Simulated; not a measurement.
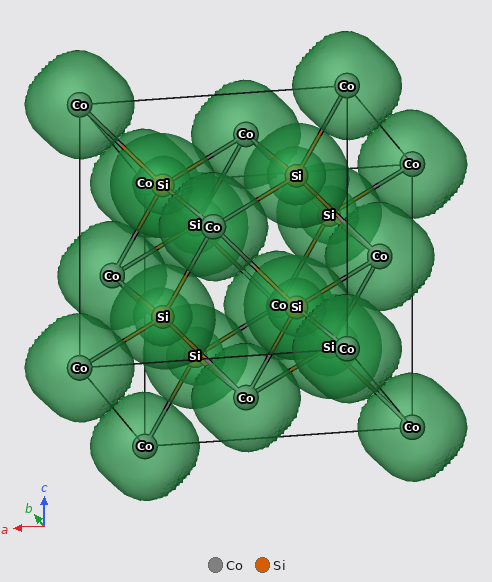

*CoSi₂. Isosurfaces of the spin density (up minus down) at +0.08 (green) and −0.08 e/Å³ (red), seen at an oblique angle. Sticks mark near contacts.*

Space group Fm-3m; computed pressure about 47 GPa in this cell; spin-polarised.

All numbers below come from an electronic-structure code, Kohn-Sham DFT of a periodic cell, BLYP with D4, built-in PAW.

Which atoms carry the moments, and with what signs?

Answer. The largest spin moments sit on Co: +2.1 μB (×4) in one cell of 12 atoms, with smaller moments on other sites: Si (up to +0.39 μB): parallel moments (a ferromagnetic arrangement) in this solution. The cell of the calculation (3 atoms) carries 4.0 μB of net spin moment. Only one sign reaches the isovalue.

A run of the BLYP+D4 single point behind this (3 atoms in its input) needed 3 s of wall time on 2 threads of Arm Neoverse V2, with a peak memory of 0.34 GiB. The host was shared, so the time is rough. The program was a development build.
